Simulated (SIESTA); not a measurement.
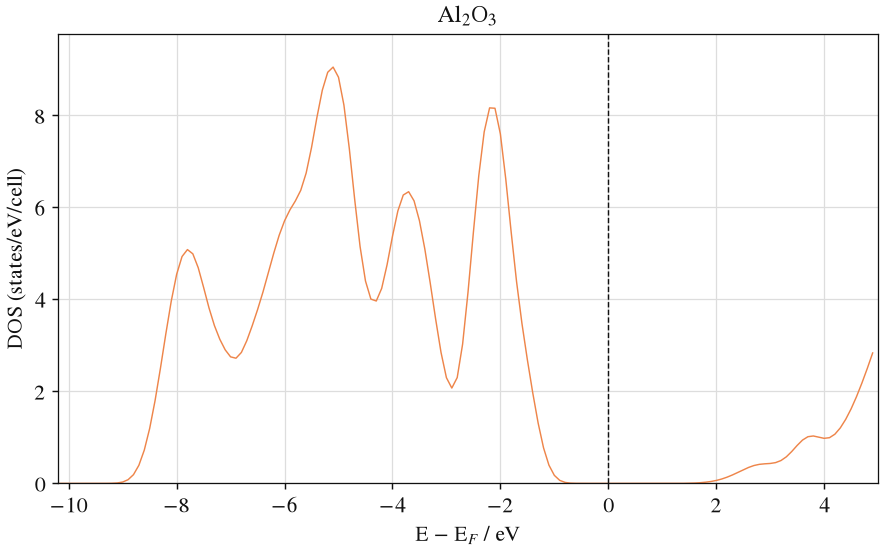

Density of states. Energies are counted from the Fermi level. The DOS curve is built from the levels of the k mesh with Gaussians 0.55 eV wide, which also blur the band edges; ripples of that width can come from the mesh.

System: Al₂O₃, space group Pnnm, 10 atoms in the cell; a = 4.61 Å, b = 9.56 Å, c = 3.12 Å, α = 90.00°, β = 90.00°, γ = 90.00°.

SIESTA 5.4.2; LDA, PseudoDojo 0.4 standard (LDA files), DZP (energy shift 0.003 Ry) basis, no spin polarisation, no spin-orbit coupling, 6×3×9 k mesh.

Is there a gap at the Fermi level, and how wide?

There is a gap; over the k points computed it is 3.40 eV (direct to within 0.02 eV).

The basis of atomic orbitals isn't converged, which shifts gaps and empty levels. LDA, GGA and most meta-GGA functionals understate gaps. The cell is at −5 GPa in this functional and basis. The usual form of Al2O3 is corundum.
